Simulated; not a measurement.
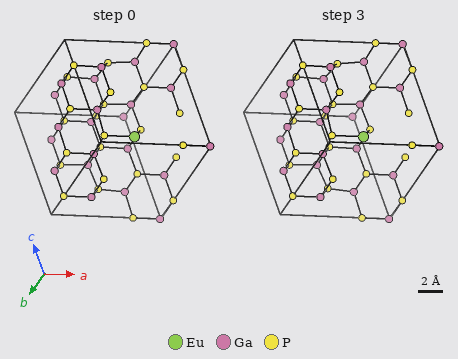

The structure of a defect cell of composition EuGa₁₅P₁₆ (cell charge −1) before (left) and after (right) a relaxation, at one scale.

A ball-and-stick model of the cell of the calculation, seen from a free direction.

These are results of DFT PBE+U, scalar-relativistic, plane waves, PAW, not measurements. (plane-wave cutoff 420 eV; k-point mesh 2 × 2 × 2; occupations gaussian; smearing width 0.02 eV; mesh shifted by (0.5, 0.5, 0.5); U Eu 6.0 eV; collinear spin; atoms relaxed in a fixed cell; force threshold 0.03 eV/Å; at most 40 steps)

### Summarise the run.

Over 3 geometry steps the energy falls by 0.195 eV per cell of the calculation. The largest force component goes from 0.6 to 0.0079 eV/Å. A P atom moves most: 0.10 Å along −a. Ga and Eu stay in place. The lattice vectors keep their values. Near-neighbour distances that change, for instance: Eu–P 2.636 → 2.735 Å, Ga–P 2.348 → 2.325 Å. Among the angles between lasting bonds that change: Eu–P–Ga 105.0° → 102.6°, P–Ga–P 104.9° → 102.6°, Eu–P–Ga 104.8° → 102.5°. The run took 97 s on 8 threads of Intel(R) Xeon(R) Processor @ 2.50GHz (Skylake/Cascade Lake), with other jobs on the host, peak memory 2.6 GiB.

Limits of the set-up: the cell is charged, on a uniform background, and energies carry no finite-size correction.
